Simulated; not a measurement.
# CaC2: what the fields show

Input

```
crystal:
  lattice:
    - [-1.9211790336, 2.0338676947, 3.276977897]
    - [1.9203832774, -1.8146501979, 3.0753055749]
    - [1.9221734377, 1.8154160715, -3.0758678293]
  atoms:
    - { symbol: Ca, position: [0.0, 0.0, 0.0] }
    - { symbol: C, position: [0.61166425, 0.5984030752, 1.0141820636] }
    - { symbol: C, position: [0.38833575, 0.4015969248, 0.9858179364] }
basis:
  ecutwfc: 420
kpoints:
  mp_grid: { grid: [8, 8, 8] }
hamiltonian:
  xc: pbe
  dispersion: d3bj
scf:
  occupations: { method: gaussian, width: 0.02 }
output:
  forces: true
  stress: true
  eigenvalues: true
  write_density: true
  write_potential: true
  elf: true
  volumetric_format: npy
relax:
  adjacent_minimum: "off"
  f_tol: 0.04
  max_steps: 70
  cell: { stress_tol: 0.2 }
```

Command:

```sh
dft run input.yaml --threads 2 --pin off --max-ram 5120MiB --backend cpu --events-out ev --progress --plain --runs-dir out
```

Below, planes, directions and counts refer to the conventional cell (a = 7.14 Å, b = 3.84 Å, c = 3.85 Å, α = 89.97°, β = 117.56°, γ = 90.03°).

The fields are those of the relaxed geometry.

Space group C2/m; a cell that goes back to a database of computed crystals (as listed there, or changed since), not necessarily the ambient phase.

Method: DFT PBE+D3(BJ), scalar-relativistic, plane waves, PAW.

Core electrons are frozen (PAW), and the valence fields are smoothed inside the atomic spheres.

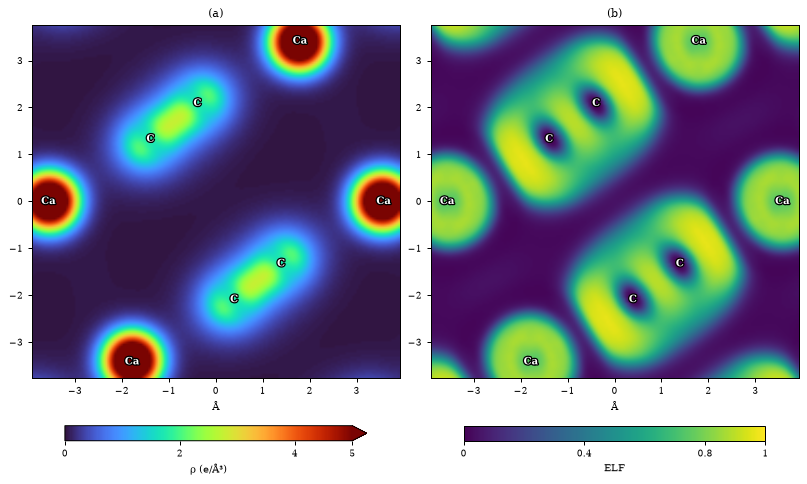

Figure 1. (a) valence electron density; (b) electron localisation function on the (010) plane of the conventional cell.

> Interpret the plot.

The section cuts through Ca and C sites. C–C (1.26 Å): ρ at the midpoint is about 2.8 e/Å³; the ELF peaks at about 0.90 between the atoms. Ca–C (2.55 Å): the density is about 0.24 e/Å³ at the midpoint; the ELF peaks at about 0.95 in the valence shell of C, 0.7 Å from its nucleus, and is about 0.20 at the midpoint (no shared electron pair shows on this line). Between the atoms the lowest density in this plane is 0.03 e/Å³. The features right at Ca lie inside the PAW spheres, where the map follows smoothed inner orbitals and isn't to be read closely.

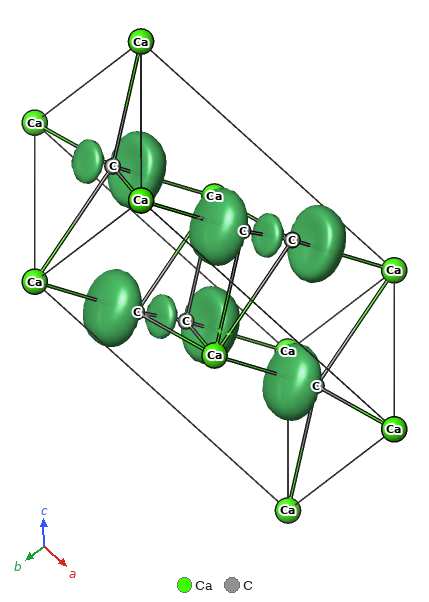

Figure 2. Isosurface of the electron localisation function at 0.85 (green), seen at an oblique angle. Core shells and regions of very low density are left out. Sticks mark near contacts.

> Describe the localisation domains.

At this value the surface marks out two regions between bonded C–C atoms (shared pairs) and four lobes of the valence shell of C pointing towards Ca, counted in one cell of 6 atoms. Regions shared between cells count once.

> Does the calculation make it a metal, or give it a gap?

It is gapped, with a Kohn–Sham gap of 1.4 eV at the computed k-points (the band edges may lie off the mesh, which would make the gap smaller).

Timing: the PBE+D3(BJ) cell relaxation behind this (3 atoms in its input) needed 8.6 s on 2 threads of Arm Neoverse V2, with a peak memory of 0.44 GiB. The host was shared, so the time is rough. The program was a development build.
